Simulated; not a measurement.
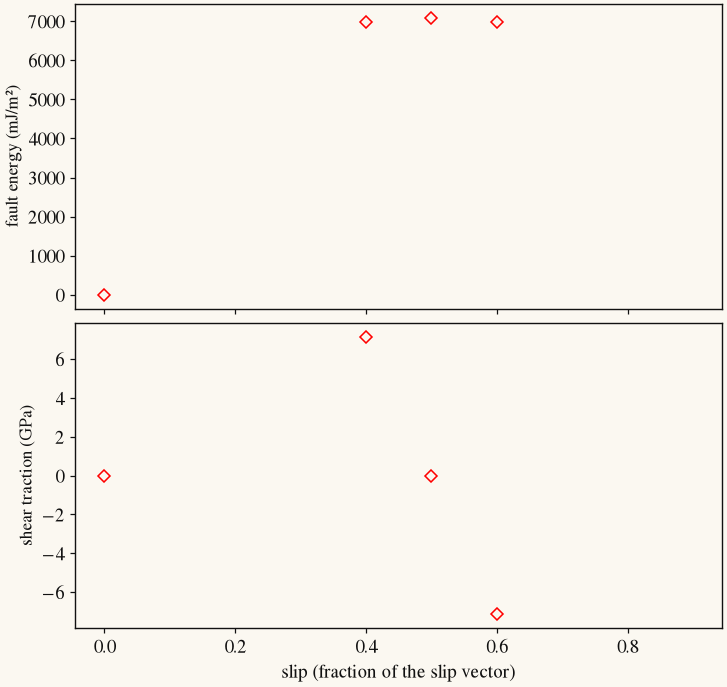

The figure shows the fault energy and shear traction against slip for SiO₂, space group P6_222 (No. 180).

The given structure:
```yaml
crystal:
  lattice:
    - [2.55245, -4.42097, 0.00000]
    - [0.00000, 0.00000, -5.58469]
    - [7.65734, 4.42097, 0.00000]
  atoms:
    - { symbol: Si, position: [0.25000, 0.00000, 0.90600] }
    - { symbol: Si, position: [0.75000, 0.00000, 0.40600] }
    - { symbol: Si, position: [0.75000, 0.66667, 0.90600] }
    - { symbol: Si, position: [0.25000, 0.66667, 0.40600] }
    - { symbol: Si, position: [0.50000, 0.33333, 0.65600] }
    - { symbol: Si, position: [0.00000, 0.33333, 0.15600] }
    - { symbol: O, position: [0.00000, 0.83333, 0.86396] }
    - { symbol: O, position: [0.50000, 0.83333, 0.36396] }
    - { symbol: O, position: [0.68806, 0.50000, 0.75998] }
    - { symbol: O, position: [0.18806, 0.50000, 0.25998] }
    - { symbol: O, position: [0.18806, 0.16667, 0.05202] }
    - { symbol: O, position: [0.68806, 0.16667, 0.55202] }
    - { symbol: O, position: [0.50000, 0.83333, 0.94804] }
    - { symbol: O, position: [0.00000, 0.83333, 0.44804] }
    - { symbol: O, position: [0.81194, 0.50000, 0.05202] }
    - { symbol: O, position: [0.31194, 0.50000, 0.55202] }
    - { symbol: O, position: [0.31194, 0.16667, 0.75998] }
    - { symbol: O, position: [0.81194, 0.16667, 0.25998] }
```

Computed with an electronic-structure code: rigid slide of a crystal across a plane by tilting cell vector c, one fault a cell, unrelaxed, by plane-wave density functional theory with PAW datasets, free energies less that of the undisturbed cell; scalar-relativistic. Level: PBE, no spin polarisation.

| setting | value |
| --- | --- |
| wave cutoff | 420 eV |
| k mesh | 5×4×3 |
| occupations | Gaussian |
| smearing width | 0.05 eV |
| k shift | (0, 0, 0) (mesh steps) |
| start | relaxed |
| height of the cut | 0 (fraction of cell vector c) |
| slip vector | (0, 1) (multiples of cell vectors a and b) |

The points at slip 0.6, 0.7, 0.8 and 0.9 follow from computed ones by symmetry.

The points at slip 0.1, 0.2, 0.3, 0.7, 0.8 and 0.9 are left out of the plot. What values does the calculation give there?

```tsv
slip (fraction of the slip vector)	fault energy (mJ/m²)	shear traction (GPa)
0.1	1908.7	58
0.2	4760.8	34
0.3	6096.7	21
0.7	6096.7	-21
0.8	4760.8	-34
0.9	1908.7	-58
```

Caveats: odd k mesh can miss points on the zone edge.

Timing: 6 of the runs behind this (PBE single point; inputs of 18 atoms) took 18 to 34 s of wall time each (median 27 s), on 2 threads of Arm Neoverse V2. Launch command: `dft run input.yaml --threads 2 --pin off --max-ram 5120MiB --backend cpu --events-out ev --progress --plain --runs-dir out`. The hosts were shared, and the program was a development build.
